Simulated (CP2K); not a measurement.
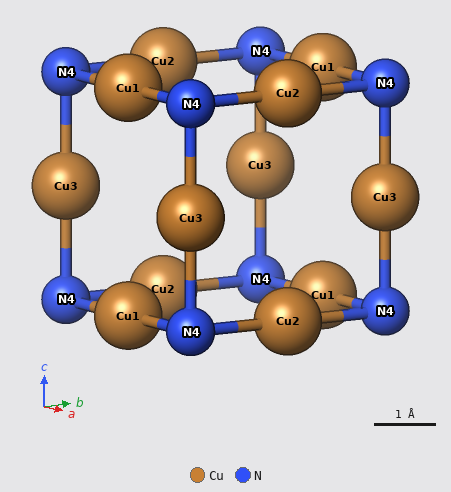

The input geometry (ball-and-stick view of the cell of the calculation, seen at an oblique angle; atoms are numbered from 1 in the order of the input).

Cu3N: single-point calculation

- system: Cu3N (Pm-3m, 4 atoms in the cell)
- method: with the settings of its input (CP2K 2026.2)

The structure derives from an entry of the Crystallography Open Database. The geometry comes from this level: r2SCAN. It belongs to a series of runs on one base structure; here: ALPHA = 0.6.

**Input file**
```
&GLOBAL
 PROJECT run
 RUN_TYPE ENERGY_FORCE
 PRINT_LEVEL LOW
&END GLOBAL
&FORCE_EVAL
 METHOD QS
 STRESS_TENSOR ANALYTICAL
 &DFT
  BASIS_SET_FILE_NAME BASIS_MOLOPT
  POTENTIAL_FILE_NAME GTH_POTENTIALS
  &QS
   EXTRAPOLATION USE_GUESS
  &END QS
  &MGRID
   CUTOFF 500
   REL_CUTOFF 50
  &END MGRID
  &XC
   &XC_FUNCTIONAL PBE
   &END XC_FUNCTIONAL
  &END XC
  &KPOINTS
   SCHEME MONKHORST-PACK 5 5 5
   SYMMETRY F
   FULL_GRID F
  &END KPOINTS
  &SCF
   ADDED_MOS 10
   EPS_SCF 1e-6
   MAX_SCF 80
   &DIAGONALIZATION
   &END DIAGONALIZATION
   &MIXING
    METHOD BROYDEN_MIXING
    ALPHA 0.6
   &END MIXING
   &SMEAR
    METHOD FERMI_DIRAC
    ELECTRONIC_TEMPERATURE [K] 232
   &END SMEAR
   &PRINT
    &ITERATION_INFO
    &END ITERATION_INFO
   &END PRINT
  &END SCF
  &PRINT
   &BAND_STRUCTURE
    FILE_NAME bands.bs
    ADDED_MOS 6
    &KPOINT_SET
     UNITS B_VECTOR
     SPECIAL_POINT 0.00000000 0.00000000 0.00000000
     NPOINTS 0
    &END KPOINT_SET
    &KPOINT_SET
     UNITS B_VECTOR
     SPECIAL_POINT 0.00000000 0.50000000 0.00000000
     NPOINTS 0
    &END KPOINT_SET
    &KPOINT_SET
     UNITS B_VECTOR
     SPECIAL_POINT 0.50000000 0.50000000 0.00000000
     NPOINTS 0
    &END KPOINT_SET
    &KPOINT_SET
     UNITS B_VECTOR
     SPECIAL_POINT 0.50000000 0.50000000 0.50000000
     NPOINTS 0
    &END KPOINT_SET
    &KPOINT_SET
     UNITS B_VECTOR
     SPECIAL_POINT 0.00000000 0.50000000 0.50000000
     NPOINTS 0
    &END KPOINT_SET
    &KPOINT_SET
     UNITS B_VECTOR
     SPECIAL_POINT 0.50000000 0.50000000 0.30000000
     NPOINTS 0
    &END KPOINT_SET
   &END BAND_STRUCTURE
  &END PRINT
 &END DFT
 &SUBSYS
  &CELL
   A 3.78937007 0.00000000 0.00000000
   B 0.00000000 3.78937007 0.00000000
   C -0.00000000 0.00000000 3.78937007
  &END CELL
  &COORD
   SCALED
   Cu 0.50000000 -0.00000000 0.00000000
   Cu 0.00000000 0.50000000 0.00000000
   Cu 0.00000000 -0.00000000 0.50000000
   N 0.00000000 -0.00000000 -0.00000000
  &END COORD
  &KIND Cu
   BASIS_SET SZV-MOLOPT-SR-GTH
   POTENTIAL GTH-PBE
  &END KIND
  &KIND N
   BASIS_SET SZV-MOLOPT-SR-GTH
   POTENTIAL GTH-PBE
  &END KIND
 &END SUBSYS
 &PRINT
  &STRESS_TENSOR
  &END STRESS_TENSOR
  &FORCES
  &END FORCES
 &END PRINT
&END FORCE_EVAL
```

Machine: 2 threads of Arm Neoverse V1, 24 GiB of memory available, shared host.

Command:
```bash
cp2k.psmp -i run.inp
```

**Output**
```
0a4y_f

 CP2K| version string:                                       CP2K version 2026.2
 CP2K|            -lib tblite libvori libbqb
 CP2K| Input file name                                                   run.inp

 GLOBAL| Force Environment number                                              1
 GLOBAL| Cholesky decomposition library                                ScaLAPACK
 GLOBAL| Direct generalized diagonalization requested                          F
 GLOBAL| Matrix multiplication library                                 ScaLAPACK

 GENERATE|  Preliminary Number of Bonds generated:                             0
 GENERATE|  Achieved consistency in connectivity generation.

 *******************************************************************************
 *******************************************************************************
 **                                                                           **
 **     #####                         ##              ##                      **
 **    ##   ##            ##          ##              ##                      **
 **   ##     ##                       ##            ######                    **
 **   ##     ##  ##   ##  ##   #####  ##  ##   ####   ##    #####    #####    **
 **   ##     ##  ##   ##  ##  ##      ## ##   ##      ##   ##   ##  ##   ##   **
 **   ##  ## ##  ##   ##  ##  ##      ####     ###    ##   ######   ######    **
 **    ##  ###   ##   ##  ##  ##      ## ##      ##   ##   ##       ##        **
 **     #######   #####   ##   #####  ##  ##  ####    ##    #####   ##        **
 **           ##                                                    ##        **
 **                                                                           **
 **                                                ... make the atoms dance   **
 **                                                                           **
 **                      J. Chem. Phys. 152, 194103 (2020)                    **
 **                                                                           **
 *******************************************************************************

 TOTAL NUMBERS AND MAXIMUM NUMBERS

  Total number of            - Atomic kinds:                                   2
                             - Atoms:                                          4
                             - Shell sets:                                     4
                             - Shells:                                        11
                             - Primitive Cartesian functions:                 23
                             - Cartesian basis functions:                     34
                             - Spherical basis functions:                     31

  Maximum angular momentum of- Orbital basis functions:                        2
                             - Local part of the GTH pseudopotential:          2
                             - Non-local part of the GTH pseudopotential:      4

 SCF PARAMETERS         Density guess:                                    ATOMIC
                        --------------------------------------------------------
                        max_scf:                                              80
                        max_scf_history:                                       0
                        max_diis:                                              4
                        --------------------------------------------------------
                        eps_scf:                                        1.00E-06
                        eps_scf_history:                                0.00E+00
                        eps_diis:                                       1.00E-01
                        eps_eigval:                                     1.00E-05
                        --------------------------------------------------------
                        level_shift [a.u.]:                             0.000000
                        added MOs                                        10    0
                        --------------------------------------------------------
                        Mixing method:                            BROYDEN_MIXING
                                                charge density mixing in g-space
                        --------------------------------------------------------
                        Smear method:                                FERMI_DIRAC
                        Electronic temperature [K]:                        232.0
                        Electronic temperature [a.u.]:                  7.35E-04
                        Accuracy threshold:                             1.00E-10
                        --------------------------------------------------------
                        No outer SCF

 Extrapolation method: initial_guess

 Number of electrons:                                                         38
 Number of occupied orbitals:                                                 19
 Number of molecular orbitals:                                                29

 Number of orbital functions:                                                 31
 Number of independent orbital functions:                                     31

 SCF WAVEFUNCTION OPTIMIZATION

  ------------------------------------------------------------------------------
     1 NoMix/Diag. 0.60E+00    0.5     0.61034485      -154.1798673836 -1.54E+02
     2 Broy./Diag. 0.60E+00    0.6     0.45827679      -156.0292254493 -1.85E+00
     3 Broy./Diag. 0.60E+00    0.6     0.25123616      -153.5803438332  2.45E+00
     4 Broy./Diag. 0.60E+00    0.6     0.04802814      -153.7337219614 -1.53E-01
     5 Broy./Diag. 0.60E+00    0.6     0.02049595      -154.2058137567 -4.72E-01
     6 Broy./Diag. 0.60E+00    0.6     0.00839759      -154.3079048862 -1.02E-01
     7 Broy./Diag. 0.60E+00    0.6     0.00006134      -154.2386896958  6.92E-02
     8 Broy./Diag. 0.60E+00    0.6     0.00001767      -154.2391720638 -4.82E-04
     9 Broy./Diag. 0.60E+00    0.6     0.00000081      -154.2392552464 -8.32E-05

  *** SCF run converged in     9 steps ***

  Electronic density on regular grids:        -37.9999999779        0.0000000221
  Core density on regular grids:               37.9999999958       -0.0000000042
  Total charge density on r-space grids:        0.0000000180
  Total charge density g-space grids:           0.0000000180

  Overlap energy of the core charge distribution:               0.00000024302418
  Self energy of the core charge distribution:               -218.05893848864687
  Core Hamiltonian energy:                                     72.97966873036985
  Hartree energy:                                              16.69081725408054
  Exchange-correlation energy:                                -25.85080298523527
  Electronic entropic energy:                                  -0.00000000000000
  Fermi energy:                                                 0.18158543923718

  Total energy:                                              -154.23925524640759
  Total energy (extrapolated to T->0):                       -154.23925524640759

 KPOINTS| Band Structure Calculation
 KPOINTS| Number of k-point sets                                               6
 KPOINTS| Number of added MOs/bands                                            6
 KPOINTS| Number of k-points in set    1                                       1
 KPOINTS| In units of b-vector [2pi/Bohr]
 KPOINTS| Special point     1 not specifi     0.000000     0.000000     0.000000
 KPOINTS| Time for k-point line                                            0.003
 KPOINTS| Number of k-points in set    2                                       1
 KPOINTS| In units of b-vector [2pi/Bohr]
 KPOINTS| Special point     1 not specifi     0.000000     0.500000     0.000000
 KPOINTS| Time for k-point line                                            0.003
 KPOINTS| Number of k-points in set    3                                       1
 KPOINTS| In units of b-vector [2pi/Bohr]
 KPOINTS| Special point     1 not specifi     0.500000     0.500000     0.000000
 KPOINTS| Time for k-point line                                            0.003
 KPOINTS| Number of k-points in set    4                                       1
 KPOINTS| In units of b-vector [2pi/Bohr]
 KPOINTS| Special point     1 not specifi     0.500000     0.500000     0.500000
 KPOINTS| Time for k-point line                                            0.003
 KPOINTS| Number of k-points in set    5                                       1
 KPOINTS| In units of b-vector [2pi/Bohr]
 KPOINTS| Special point     1 not specifi     0.000000     0.500000     0.500000
 KPOINTS| Time for k-point line                                            0.003
 KPOINTS| Number of k-points in set    6                                       1
 KPOINTS| In units of b-vector [2pi/Bohr]
 KPOINTS| Special point     1 not specifi     0.500000     0.500000     0.300000
 KPOINTS| Time for k-point line                                            0.003

 ENERGY| Total FORCE_EVAL ( QS ) energy [hartree]           -154.239261866993047

 FORCES| Atomic forces [hartree/bohr]
 FORCES|   Atom     x               y               z               |f|
 FORCES|      1 -5.56774916E-08  5.06850664E-08  5.06850502E-08   9.07630615E-08
 FORCES|      2  5.06849829E-08 -5.56775025E-08  5.06850007E-08   9.07629939E-08
 FORCES|      3  5.06849860E-08  5.06850641E-08 -5.56774992E-08   9.07630291E-08
 FORCES|      4  1.76876307E-09  1.76861027E-09  1.76869174E-09   3.06345811E-09
 FORCES| Sum     4.74612403E-08  4.74612383E-08  4.74612435E-08
 FORCES| Total atomic force                                       8.22052803E-08

 STRESS| Analytical stress tensor [bar]
 STRESS|                        x                   y                   z
 STRESS|      x        1.19550601084E+05  -1.70400647620E-02  -1.70400642737E-02
 STRESS|      y       -1.70400647620E-02   1.19550601084E+05  -1.70400642251E-02
 STRESS|      z       -1.70400642737E-02  -1.70400642251E-02   1.19550601084E+05
 STRESS| 1/3 Trace                                             1.19550601084E+05
 STRESS| Determinant                                           1.70865858143E+15

 STRESS| Eigenvectors and eigenvalues of the analytical stress tensor [bar]
 STRESS|                        1                   2                   3
 STRESS| Eigenvalues   1.19550567003E+05   1.19550618124E+05   1.19550618124E+05
 STRESS|      x           0.577350228306     -0.518877089337     -0.630423096053
 STRESS|      y           0.577349456688     -0.286525041824      0.764572432978
 STRESS|      z           0.577351122574      0.805400500726     -0.134148107304
```

**Summary**

| quantity | value |
| --- | --- |
| outcome | converged |
| space group (tolerance 0.01 Å) | Pm-3m (221) |
| electrons treated | 38 |
| free energy | −4197.0641 eV |
| band gap | 0.20 eV |
| pressure | 11.96 GPa |
| largest force (length of the vector) | under 0.001 eV/Å |
| wall time | 7.4 s (CPU time 13 s) |
| peak memory | 0.25 GiB |

**Notes**

Settings chosen away from the usual ones: ALPHA = 0.6. The cell is under a pressure of 12.0 GPa at this level, so it is not at its equilibrium volume.
